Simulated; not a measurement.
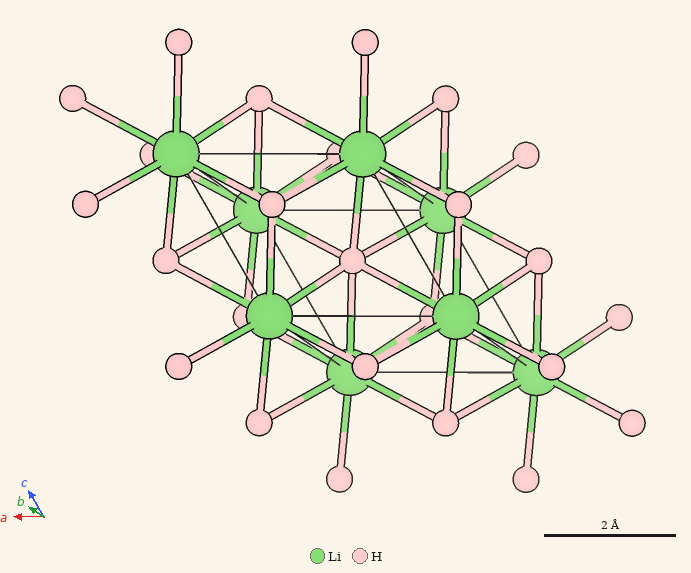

We look at a ball-and-stick model of the crystal from a general direction. The lines enclose the simulation cell; boundary atoms appear with their images. The bonded neighbours beyond the faces are included.

This input was run:
```yaml
crystal:
  lattice:
    - [0.0, 2.0325, 2.0325]
    - [2.0325, 0.0, 2.0325]
    - [2.0325, 2.0325, 0.0]
  atoms:
    - { symbol: Li, position: [0.0, 0.0, 0.0] }
    - { symbol: H, position: [0.510652219, 0.510652219, 0.510652219] }
basis:
  ecutwfc: 420
kpoints:
  mp_grid: { grid: [10, 10, 10] }
hamiltonian:
  xc: lda
scf:
  occupations: { method: gaussian, width: 0.05 }
output:
  forces: true
  stress: true
  eigenvalues: true
```

Run with DFT LDA, scalar-relativistic, plane waves, PAW and these settings: plane waves up to 420 eV, the zone sampled with 10×10×10 points, Gaussian smearing of 0.05 eV, no spin polarisation.

### Classify it as metallic or gapped, with the value.

A semiconductor at this level, with a gap of 2.69 eV on the k-mesh (the true edges may lie between mesh points, so the gap can be somewhat smaller).

### What is the computed pressure?

The computed pressure is -3.8 GPa (stretched: it would shrink).

Origin of the cell: a structure as deposited in the Crystallography Open Database. The cell was then strained or its atoms displaced on purpose. A calculation with the program used it as input.

The LDA single point behind this (2 atoms in its input) took 0.94 s of wall time on one thread (processor not recorded). The program was a development build.
